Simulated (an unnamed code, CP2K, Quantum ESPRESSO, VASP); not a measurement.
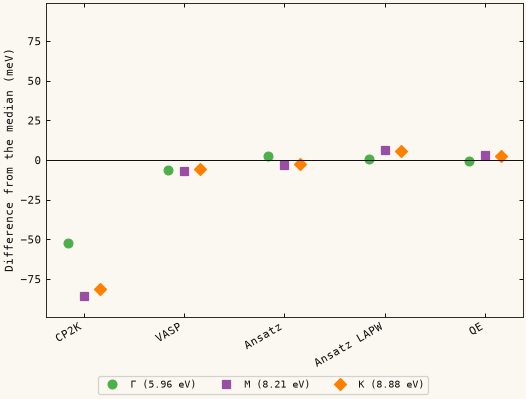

Lowest conduction level at each named k point, counted from the valence-band top at K, for SiO2, space group P3_221, 9 atoms in the cell; a = 4.917 Å, c = 5.432 Å (hexagonal axes). Five runs by four programs used PBE (no spin polarisation, no spin-orbit coupling) on the same cell and 6×6×5 k mesh. The plot shows each result less the median of the plane-wave and all-electron runs, which the legend gives. The cell is at 6 GPa in the unnamed code.

> How well do the programs agree?

The plane-wave and all-electron programs (unnamed code, Quantum ESPRESSO, unnamed-code LAPW and VASP) agree within 13 meV at these points. CP2K departs by up to −86 meV (at M).

| program | kind | valence electrons | Γ (eV) | M (eV) | K (eV) |
| --- | --- | --- | --- | --- | --- |
| CP2K | local basis | 48 | 5.903 | 8.128 | 8.795 |
| VASP | plane waves | 48 | 5.949 | 8.207 | 8.871 |
| unnamed code | plane waves | 48 | 5.958 | 8.211 | 8.874 |
| unnamed-code LAPW | all-electron | – | 5.956 | 8.220 | 8.882 |
| Quantum ESPRESSO | plane waves | 48 | 5.955 | 8.217 | 8.879 |

Settings. POTENTIAL_UZH Si GTH-PBE-q4, O GTH-PBE-q6; TZVP-MOLOPT-PBE-GTH basis, Fermi-Dirac smearing of 0.05 eV (CP2K 2026.2). VASP PAW PBE potentials, release 64 (Si, O), 520 eV cutoff, Fermi-Dirac smearing of 0.05 eV (VASP 6.6.1). unnamed-code NC, 1240 eV cutoff, Fermi-Dirac smearing of 0.05 eV (unnamed code). all-electron LAPW, Fermi-Dirac smearing of 0.05 eV (unnamed code). SSSP 1.3 efficiency PBE, 748 eV cutoff, Fermi-Dirac smearing of 0.05 eV (Quantum ESPRESSO 7.5).

LDA, GGA and most meta-GGA functionals understate gaps. CP2K: the basis of atomic orbitals isn't converged, which shifts gaps and empty levels.

Wall time of the runs with 9 atoms in the input: PBE single point in the unnamed code, 36 s on 8 threads; PBE band structure in the unnamed code, 42 s on 4 threads. The hosts were shared, so the times are rough. The unnamed code was a development build.
